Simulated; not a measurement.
## In16Se24O: single-point calculation (part 1 of 2)

The run: single-point calculation of In16Se24O (defect cell, 41 atoms in the cell). Method and program: DFT PBE, scalar-relativistic, plane waves, PAW, spin-polarised.

The structure derives from a Materials Project entry.

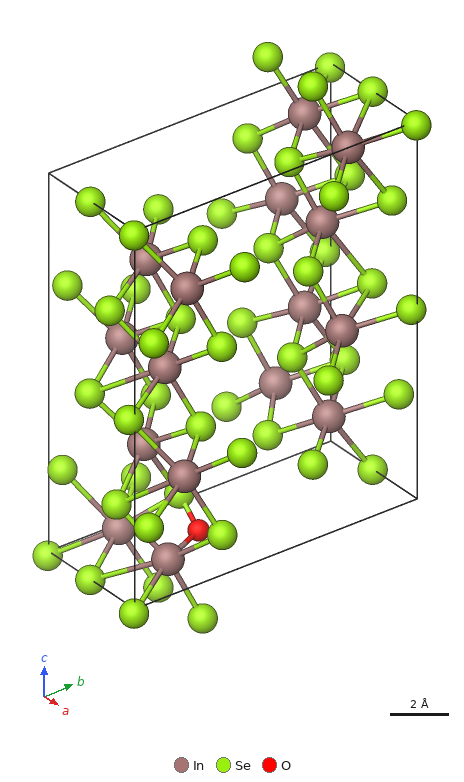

Fig. 1: The structure as given in the input (ball-and-stick view of the cell of the calculation, seen slightly off an axis; bonded neighbours outside the cell are drawn too). An atom can appear more than once, as a periodic image.

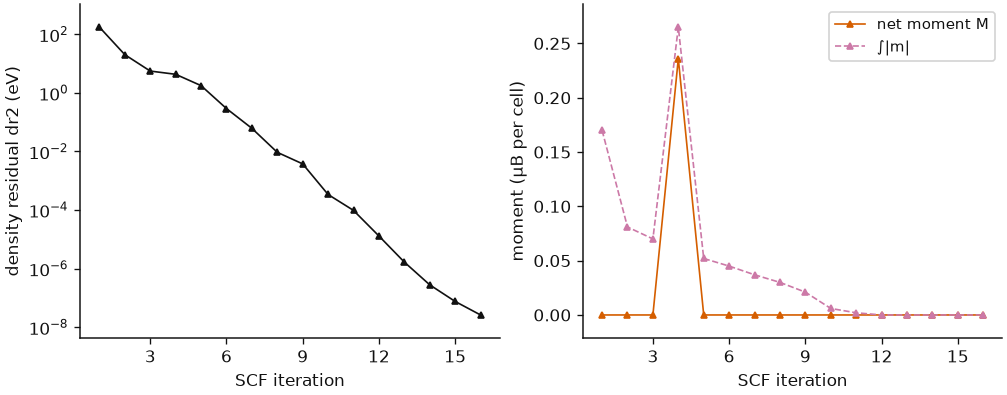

Fig. 2: Convergence of the self-consistent field: density residual dr2 and magnetic moment against the SCF iteration. The residual falls at every step. The net moment starts and ends at 0.0 μB per cell, and ∫|m| falls to zero.

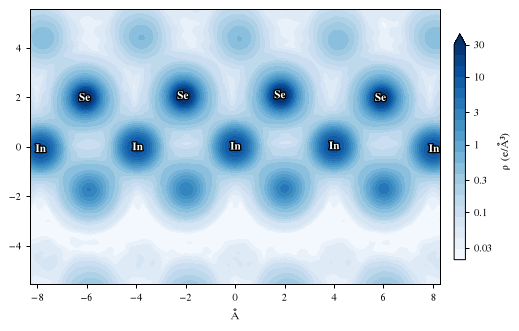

Fig. 3: Valence electron density on the (111) plane of the calculation cell. The section cuts through In and Se sites. In–Se (2.75 Å): ρ is about 0.34 e/Å³ halfway. In–Se (2.80 Å): ρ is about 0.3 e/Å³ halfway. Away from the nuclei the density in this plane falls to 0.008 e/Å³ at its lowest. The fields are those of the smooth PAW valence density.

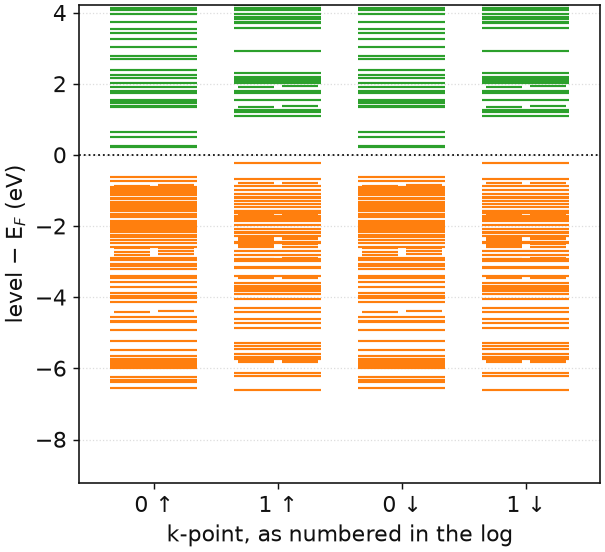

Fig. 4: Kohn–Sham levels near the Fermi level (dotted) at the few k-points that the log prints; levels within 0.02 eV of each other stand side by side. Among these points the highest filled and lowest empty levels are 0.44 eV apart, which is the gap on the mesh.

These pictures come from the run below.

Input file:
```yaml
crystal:
  lattice:
    - [-3.97862, 6.888062, -1.0e-06]
    - [2.002539, 3.472365, 9.864078]
    - [11.923015, 6.888063, 0.0]
  atoms:
    - { symbol: In, position: [0.8210380399, 0.7882287885, 0.4788374975] }
    - { symbol: In, position: [0.5673661553, 0.8194987582, 0.2046252022] }
    - { symbol: In, position: [0.3178006805, 0.8095779205, 0.4573604464] }
    - { symbol: In, position: [0.0788193858, 0.7798091819, 0.2295733606] }
    - { symbol: In, position: [0.8227654009, 0.8092351993, 0.958196548] }
    - { symbol: In, position: [0.5646944252, 0.7973996751, 0.7246613696] }
    - { symbol: In, position: [0.3089274264, 0.8122213496, 0.9676050315] }
    - { symbol: In, position: [0.0725153321, 0.804001478, 0.7087371344] }
    - { symbol: In, position: [0.9544857037, 0.1889951145, 0.2889429444] }
    - { symbol: In, position: [0.7196879319, 0.2029598083, 0.0298723043], spin: 0.2 }
    - { symbol: In, position: [0.4539293722, 0.1986837004, 0.2945452447] }
    - { symbol: In, position: [0.203439588, 0.1863591003, 0.0374910221] }
    - { symbol: In, position: [0.9706071076, 0.1941605632, 0.7866985632] }
    - { symbol: In, position: [0.7122824141, 0.1941343432, 0.5387914575] }
    - { symbol: In, position: [0.4666985049, 0.203033558, 0.7840591208] }
    - { symbol: In, position: [0.2156065573, 0.1942535723, 0.5401838852] }
    - { symbol: Se, position: [-0.0267181074, 0.0049322747, -0.0175273512] }
    - { symbol: Se, position: [0.4617180224, 0.006683757, -0.0072612119] }
    - { symbol: Se, position: [-0.0502553413, -0.0059306398, 0.4941879638] }
    - { symbol: Se, position: [0.6897989431, 0.0297213772, 0.220329731] }
    - { symbol: Se, position: [0.4613328057, 0.0048388598, 0.4861304639] }
    - { symbol: Se, position: [0.1949334017, -0.0102231383, 0.2477775182] }
    - { symbol: Se, position: [0.6985493398, 0.0026798259, 0.7421921499] }
    - { symbol: Se, position: [0.2141648294, 0.0011723101, 0.7350390218] }
    - { symbol: Se, position: [0.9266951567, 0.3319025162, 0.0878256397] }
    - { symbol: Se, position: [0.341458745, 0.358660832, 0.1001694775], spin: 0.2 }
    - { symbol: Se, position: [0.9237085898, 0.3313182647, 0.585321638] }
    - { symbol: Se, position: [0.6736349397, 0.3332130177, 0.3359305708] }
    - { symbol: Se, position: [0.4248163864, 0.3377974698, 0.581235512] }
    - { symbol: Se, position: [0.1559091397, 0.3320413437, 0.3399134684] }
    - { symbol: Se, position: [0.6827068002, 0.3371784906, 0.8283517619] }
    - { symbol: Se, position: [0.1808751457, 0.3335454655, 0.8346559358] }
    - { symbol: Se, position: [0.8527161256, 0.6753230369, 0.1627660958] }
    - { symbol: Se, position: [0.3630991649, 0.665318952, 0.1687044308] }
    - { symbol: Se, position: [0.8529771993, 0.6587157799, 0.6785606478] }
    - { symbol: Se, position: [0.6058639638, 0.677833564, 0.4076724141] }
    - { symbol: Se, position: [0.3586276347, 0.6695949673, 0.6614246565] }
    - { symbol: Se, position: [0.108394537, 0.65281401, 0.4306833931] }
    - { symbol: Se, position: [0.6003068445, 0.6695434255, 0.9261090615], spin: 0.2 }
    - { symbol: Se, position: [0.1090801057, 0.6716421721, 0.9127926957] }
    - { symbol: O, position: [0.5221157044, 0.3717001514, 0.0268438061], spin: 0.2 }
magnetization:
  spin_polarized: true
basis:
  ecutwfc: 420
  fft_grid_basis: typed
kpoints:
  mp_grid: { grid: [2, 1, 1] }
hamiltonian:
  xc: pbe
  pseudopotentials: { kind: paw }
scf:
  occupations: { method: gaussian, width: 0.05 }
output:
  forces: true
  stress: false
  eigenvalues: true
  bader: true
  write_density: true
  volumetric_format: npy
  populations: true
```

Launched with:
```bash
dft run input.yaml --threads 8 --pin off --max-ram 16384MiB --backend cpu --events-out ev --progress --plain --runs-dir out
```

Log:
```
Engine: dft, aarch64-unknown-linux-gnu
Pseudopotentials: kind: paw
Pseudopotential: In, paw, valence charge 13, recommended cutoff 420 eV (normal), In.paw
Pseudopotential: Se, paw, valence charge 16, recommended cutoff 420 eV (normal), Se.paw
Pseudopotential: O, paw, valence charge 6, recommended cutoff 420 eV (normal), O.paw
Functional definition: PBE
  parameter kappa = 0.804
  parameter beta = 0.06672455060314922
  exchange = pbe_x(kappa = kappa, mu = beta*pi^2/3)
  correlation = pbe_c(beta = beta)
Crystal: 41 atoms, lattice volume = 1080.427 Å³
Basis set: ecut = 420 eV, 21121 PW (Γ), exchange–correlation on 108×144×192 points (8 copies of the dense FFT grid, shifted against one another)
Bands: 360, of which v1, the nominal top of the filled ones, is band 299 counted from 1 (298 counted from 0)
Symmetry: 1 space group operations
Space group: P1 (ITA 1), of the structure as read, at distance tolerance 1.0e-4 Å
Magnetic group: BNS 1.1 (UNI 1), of the structure as read, at distance tolerance 1.0e-4 Å
k-points: 2
Non-local potential: In, projectors of the file, l = 0: 2, l = 1: 2, l = 2: 2, l = 3: 2
Non-local potential: Se, projectors of the file, l = 0: 2, l = 1: 2, l = 2: 3, l = 3: 1
Non-local potential: O, projectors of the file, l = 0: 2, l = 1: 2, l = 2: 1
PAW form: soft (Blöchl's): semilocal exchange-correlation on the pseudo side does not see the compensation charge
PAW one-centre angular grid: In, 590 points (default); XC on 64 Gauss nodes
PAW one-centre angular grid: Se, 590 points (default); XC on 64 Gauss nodes
PAW one-centre angular grid: O, 110 points (default); XC on 64 Gauss nodes
Initial density: superposition of atomic densities (chi_scale 0.1, normalization cell, long waves kept (reshape's long-wave potential 0.85 eV rms))
Starting moments: Σ|m| = 0.8 μB on 4 of 41 sites
Initial wavefunctions: pseudopotential atomic-orbital guess
Functional: x = pbe(κ = 0.804, μ = 0.2195149727645171), c = pbe(β = 0.06672455060314922)
SCF iter   1: F=—  HF=-221424.048688 eV  |F-HF|=—  |Δ(HF+E_count)|=         —  Δρ=3.79e-2 (↑3.79e-2 ↓3.50e-2)  dr2=1.76e2  dr2_m=1.59e-1  M=0.000 μB ∫|m|=0.170 μB  β_m=0.30  ethr=3.10e-3  ⟨swp⟩=5.8  Hψ=5196  notcnv=0  defer=42
preconditioner: auto → Resta (q_TF=auto, 2.472 Å⁻¹)  ε∞=3.4  [insulator: Δε(μ)=0.392 eV  Ē_g=13.834 eV  σ=0.050 eV  W_gap=1.00  n_scr=276 (ndim 8)  ℏωp=21.4 eV  f_vac=0.056  D(μ)=0.00/eV (n_scr^D=0)  ε∞_Penn≈3.4]
spin=Collinear: Resta preconditioning applied to the charge; magnetization (m = ρ↑ − ρ↓) channel mixes plain (no charge-response kernel on spin).
SCF iter   2: F=—  HF=-221412.695506 eV  |F-HF|=—  |Δ(HF+E_count)|=    1.14e1  Δρ=2.34e-2 (↑2.17e-2 ↓2.34e-2)  dr2=2.02e1  dr2_m=8.50e-2  M=0.000 μB ∫|m|=0.081 μB  β_m=0.30  ethr=3.10e-3  ⟨swp⟩=4.0  Hψ=2970  notcnv=0  defer=210
SCF iter   3: F=—  HF=-221409.114719 eV  |F-HF|=—  |Δ(HF+E_count)|=    3.58e0  Δρ=1.27e-2 (↑1.21e-2 ↓1.27e-2)  dr2=5.56e0  dr2_m=4.14e-2  M=0.000 μB ∫|m|=0.070 μB  β_m=0.30  ethr=3.10e-3  ⟨swp⟩=2.5  Hψ=2398  notcnv=0  defer=222
SCF iter   4: F=—  HF=-221408.253214 eV  |F-HF|=—  |Δ(HF+E_count)|=   8.62e-1  Δρ=9.47e-3 (↑9.04e-3 ↓9.47e-3)  dr2=4.31e0  dr2_m=2.40e-2  M=0.236 μB ∫|m|=0.265 μB  β_m=0.30  ethr=9.30e-4  ⟨swp⟩=3.5  Hψ=2420  notcnv=0  defer=224
SCF iter   5: F=—  HF=-221408.103797 eV  |F-HF|=—  |Δ(HF+E_count)|=   1.49e-1  Δρ=5.97e-3 (↑4.64e-3 ↓5.97e-3)  dr2=1.77e0  dr2_m=1.43e-2  M=0.000 μB ∫|m|=0.052 μB  β_m=0.30  ethr=7.21e-4  ⟨swp⟩=3.0  Hψ=2336  notcnv=0  defer=224
SCF iter   6: F=—  HF=-221407.850593 eV  |F-HF|=—  |Δ(HF+E_count)|=   2.53e-1  Δρ=2.42e-3 (↑1.50e-3 ↓2.42e-3)  dr2=2.92e-1  dr2_m=7.22e-3  M=0.000 μB ∫|m|=0.045 μB  β_m=0.30  ethr=2.97e-4  ⟨swp⟩=2.5  Hψ=2394  notcnv=0  defer=224
SCF iter   7: F=—  HF=-221407.822656 eV  |F-HF|=—  |Δ(HF+E_count)|=   2.79e-2  Δρ=1.34e-3 (↑7.03e-4 ↓1.34e-3)  dr2=6.17e-2  dr2_m=3.77e-3  M=0.000 μB ∫|m|=0.037 μB  β_m=0.30  ethr=4.89e-5  ⟨swp⟩=2.5  Hψ=1950  notcnv=0  defer=224
Mixer restart at iter 7: flushing history
spin-set hold released at iteration 7 (site moments contracting): the magnetisation degrees of freedom join the quasi-Newton model from the next iteration; the mixer history was flushed
SCF iter   8: F=—  HF=-221407.816573 eV  |F-HF|=—  |Δ(HF+E_count)|=   6.08e-3  Δρ=6.35e-4 (↑6.27e-4 ↓6.35e-4)  dr2=9.34e-3  dr2_m=2.01e-3  M=0.000 μB ∫|m|=0.030 μB  β_m=0.37  ethr=1.03e-5  ⟨swp⟩=2.2  Hψ=1939  notcnv=0  defer=224
SCF iter   9: F=—  HF=-221407.818408 eV  |F-HF|=—  |Δ(HF+E_count)|=   1.83e-3  Δρ=3.93e-4 (↑3.61e-4 ↓3.93e-4)  dr2=3.76e-3  dr2_m=7.16e-4  M=0.000 μB ∫|m|=0.021 μB  β_m=0.54  ethr=1.56e-6  ⟨swp⟩=2.0  Hψ=2156  notcnv=0  defer=224
SCF iter  10: F=—  HF=-221407.820842 eV  |F-HF|=—  |Δ(HF+E_count)|=   2.43e-3  Δρ=8.45e-5 (↑8.45e-5 ↓7.04e-5)  dr2=3.39e-4  dr2_m=1.84e-5  M=0.000 μB ∫|m|=0.006 μB  β_m=0.66  ethr=6.28e-7  ⟨swp⟩=2.0  Hψ=2412  notcnv=0  defer=224
SCF iter  11: F=—  HF=-221407.821220 eV  |F-HF|=—  |Δ(HF+E_count)|=   3.78e-4  Δρ=3.63e-5 (↑3.63e-5 ↓3.39e-5)  dr2=9.71e-5  dr2_m=2.70e-6  M=0.000 μB ∫|m|=0.002 μB  β_m=0.73  ethr=5.67e-8  ⟨swp⟩=2.0  Hψ=2312  notcnv=0  defer=224
SCF iter  12: F=—  HF=-221407.821859 eV  |F-HF|=—  |Δ(HF+E_count)|=   6.40e-4  Δρ=1.26e-5 (↑1.08e-5 ↓1.26e-5)  dr2=1.30e-5  dr2_m=1.38e-7  M=-0.000 μB ∫|m|=0.000 μB  β_m=0.78  ethr=1.62e-8  ⟨swp⟩=2.0  Hψ=2221  notcnv=0  defer=224
SCF iter  13: F=—  HF=-221407.821877 eV  |F-HF|=—  |Δ(HF+E_count)|=   1.74e-5  Δρ=4.37e-6 (↑4.32e-6 ↓4.37e-6)  dr2=1.67e-6  dr2_m=1.94e-8  M=-0.000 μB ∫|m|=0.000 μB  β_m=0.77  ethr=2.17e-9  ⟨swp⟩=2.0  Hψ=2376  notcnv=0  defer=224
SCF iter  14: F=—  HF=-221407.821879 eV  |F-HF|=—  |Δ(HF+E_count)|=   2.03e-6  Δρ=2.05e-6 (↑2.05e-6 ↓2.05e-6)  dr2=2.79e-7  dr2_m=9.06e-9  M=-0.000 μB ∫|m|=0.000 μB  β_m=0.84  ethr=2.78e-10  ⟨swp⟩=2.0  Hψ=2412  notcnv=0  defer=224
SCF iter  15: F=—  HF=-221407.821879 eV  |F-HF|=—  |Δ(HF+E_count)|=   5.63e-7  Δρ=8.79e-7 (↑8.79e-7 ↓7.57e-7)  dr2=7.56e-8  dr2_m=9.83e-10  M=-0.000 μB ∫|m|=0.000 μB  β_m=0.81  ethr=1.67e-11  ⟨swp⟩=11.8  Hψ=7315  notcnv=0
SCF iter  16: F=-221407.821879 eV  HF=-221407.821879 eV  |F-HF|=1.34e-8  |Δ(HF+E_count)|=   6.07e-8  Δρ=5.97e-7 (↑5.97e-7 ↓4.32e-7)  dr2=2.61e-8  dr2_m=1.57e-10  M=0.000 μB ∫|m|=0.000 μB  ethr=1.26e-11  ⟨swp⟩=3.5  Hψ=4192  notcnv=0
SCF 1 converged in 16 iterations: F = -221407.821879 eV  dr2 = 2.61e-8
  greatest PAW one-centre occupation: 1.000 electrons in one spin orbital (limit 2), on the Se atom at site 25 (counted from 0), in its partial waves of l = 2
WARN: the starting moments were not kept: the SCF closed with an absolute magnetisation of 2.2e-5 μB, where they sum to 0.8 μB in size (4 sites). That is at most 0.1 of that sum. Measured as dr2_m measures the in/out step, that magnetisation stands 5.7e-11 eV from none, at or under the dr2_threshold of 1.0e-7 eV: it is no larger than a step whose dr2_m would equal this threshold. The system may hold no moment; this SCF shows only that its start led to no more than that. To try another start: raise the starting moments (crystal.atoms[].spin, magnetization.per_species, magnetization.initial_magnetization, or on a non-collinear deck that types none of these the spinor_matrix: blocks that start its atoms; where the total moment is fixed, keep their sum and leave initial_magnetization as it is; typed ones take the place of any that the run laid by itself, positive ones on a crystal's lanthanoids without a Hubbard term where scf.initial_density.shell_occupations: [] is typed) or, if the notice of its spin-set hold's release reads "site moments contracting" or "site moments show no strong build", lengthen the hold (scf.mixing.spin_hold: { on: { confirm: 4 } }). Each may lead to a state that holds a moment. A second SCF, from the converged charge density, with the starting moments and any scf.initial_density.shell_occupations laid on it anew, would have followed, and was not run: the deck does not ask for one (magnetization.retry_lost_moments is false, the default). To let it run, set magnetization.retry_lost_moments: true and run the deck again, where that key's refused combinations let it; where memory then withholds it, that run's warning says so.
SCF converged after 16 iterations
Magnetization: 0.0000 μB (299.0000 up, 299.0000 down)
Absolute magnetization: 0.0000 μB (∫|ρ↑−ρ↓|, with the PAW one-centre terms)
Spin contamination: 0.0000 ħ² per cell (⟨S²⟩ above its minimum at these occupations)
Per-site moments (μB) at R_I (Å): [(-1.389449357604376e-8, 1.0741238482861053), (-8.356880465632776e-9, 1.0995378022522118), (1.1282247135851095e-8, 1.0992321570234447), (1.7685573176058743e-8, 1.0708996911776736), (1.0689260751948444e-7, 1.0881483348566154), (3.315890967175169e-8, 1.0843129506389206), (-1.4732347584318809e-8, 1.0890447994565948), (-4.5157735736759865e-9, 1.0939402366888347), (-2.399344106479925e-8, 1.0910423279318113), (7.62182900950662e-8, 0.8834857833391648), (1.6175423807424463e-7, 1.084022108048098), (1.3106088289857824e-7, 1.0996783402499304), (6.957260902511443e-9, 1.0921696954472284), (4.316760218268426e-8, 1.084180856034889), (-1.824280941736643e-8, 1.080156879431681), (2.956956240289783e-9, 1.0871810540855273), (-7.970486998789963e-8, 1.1130440413179439), (5.287549801622405e-8, 1.1144440357234313), (4.128252327194326e-8, 1.0947576896152058), (4.4726577294625224e-7, 1.1023892622355767), (-6.394528043410868e-8, 1.1079255955329497), (-1.21733676650822e-7, 1.095811204506001), (-5.1365404786998164e-8, 1.106075332609522), (5.238382033070831e-8, 1.1064546536131081), (4.6645419480333157e-7, 1.0755994325404987), (3.467707566334872e-8, 0.7247966424903741), (2.1743092175325382e-8, 1.084180856034889), (-3.1264598924765234e-8, 1.084022108048098), (7.809547427593856e-8, 1.0871810540855273), (4.1007489007912566e-7, 1.0910423279318113), (3.271932451157388e-7, 1.080156879431681), (3.393626485224633e-8, 1.0921696954472284), (1.1565543915077287e-7, 1.0708996911776736), (-2.996773651596959e-8, 1.0858730056757173), (-2.526035056965059e-10, 1.085500848759066), (6.180688715806805e-8, 1.0741238482861053), (4.660510671286506e-8, 1.0843129506389206), (1.3107718202794555e-7, 1.0906888538569794), (-5.838243248050398e-7, 1.0881483348566154), (8.630134703205345e-8, 1.0890447994565948), (-4.604041856010842e-6, 0.7247966424903741)]
Free energy (F): -221407.821879 eV
Harris-Foulkes:  -221407.821879 eV  (|F-HF|=1.34e-8)
Internal energy: -221407.821879 eV  (E = F + TS)
E sigma→0 (E₀):  -221407.821879 eV
Fermi energy:    7.922724 eV
--- Per-component energies (eV) ---
  E_band       = -10061.169772
  E_kinetic    = 6913.047862
  E_local      = -82554.044092  (includes V_loc(G=0)·N_el)
  E_nonlocal   = -8356.950310
  E_hartree    = 38820.685601
  E_xc         = -6010.273215
  E_vxc        = -4028.586305  (∫ρ·V_xc dr)
  E_paw        = -112535.491952  (= ΣΔE_a)
  E_vpaw       = 323.998697  (= ΣTr[D̂ρ^β])
  E_aug_tail   = -0.011569  (compensation charges beyond the density's cutoff)
  E_ewald      = -57684.784204
  E_smearing   = -0.000000  (= −TS)
  E_closure    = 0.000000  (closes the sum)
  Σ components = -221407.821879   (vs F -221407.821879, Δ=0.00e0)
```

Cost: the run behind this (41 atoms in its input) took 79 s of wall time on 8 threads of Arm Neoverse V2, with a peak memory of 5.7 GiB. The host was shared, and the program was a development build.
